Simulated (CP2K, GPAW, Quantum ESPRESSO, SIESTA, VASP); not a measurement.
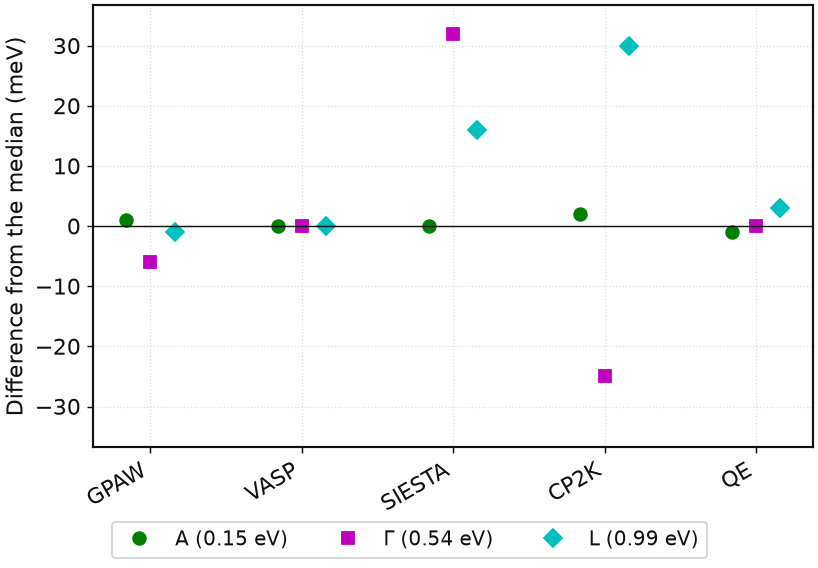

Lowest conduction level at each named k point, counted from the valence-band top at A, for TiO, space group P1, 2 atoms in the cell, atoms moved at random, drawn with an rms of 0.05 Å; a = 3.03 Å, b = 3.03 Å, c = 3.24 Å, α = 90.00°, β = 90.00°, γ = 120.00°. Five programs ran PBEsol (no spin polarisation, no spin-orbit coupling) on the same cell and 10×10×8 k mesh. The plot shows each result less the median of the plane-wave runs, which the legend gives. In reduced coordinates of the cell that was run, A is (0, 0, 0.5) and L is (0.5, 0, 0.5). The cell is at −40 GPa in Quantum ESPRESSO.

**How well do the programs agree?**

The plane-wave programs (Quantum ESPRESSO, VASP and GPAW) agree within 7 meV at these points. CP2K departs by up to +30 meV (at L) and SIESTA departs by up to +32 meV (at Γ).

```
         program         kind  valence electrons  A (eV)  Γ (eV)  L (eV)
            GPAW  plane waves                 18   0.150   0.534   0.985
            VASP  plane waves                 18   0.149   0.540   0.986
          SIESTA  local basis                 18   0.149   0.572   1.002
            CP2K  local basis                 18   0.151   0.515   1.016
Quantum ESPRESSO  plane waves                 18   0.148   0.540   0.989
```

Settings. PAW data sets generated in the run's folder for this functional, 800 eV cutoff, Fermi-Dirac smearing of 0.05 eV (GPAW). VASP PAW PBE potentials, release 64 (Ti_sv, O), 520 eV cutoff, Fermi-Dirac smearing of 0.05 eV (VASP 6.6.1). PseudoDojo 0.4 standard (PBEsol files), Fermi-Dirac smearing of 0.05 eV (SIESTA 5.4.2). POTENTIAL_UZH Ti GTH-PBE-q12, O GTH-PBE-q6; TZVP-MOLOPT-PBE-GTH basis, Fermi-Dirac smearing of 0.05 eV (CP2K). GBRV 1.5 PBEsol, 612 eV cutoff, Fermi-Dirac smearing of 0.05 eV (Quantum ESPRESSO 7.5).

The cell as given lies far from equilibrium. LDA, GGA and most meta-GGA functionals understate gaps. VASP and CP2K: the potentials were made for another functional. CP2K and SIESTA: the basis of atomic orbitals isn't converged, which shifts gaps and empty levels.

Wall time with 2 atoms in the input: PBEsol single point in Quantum ESPRESSO, 30 s on 2 MPI ranks. The hosts were shared with other jobs, which can slow a run.
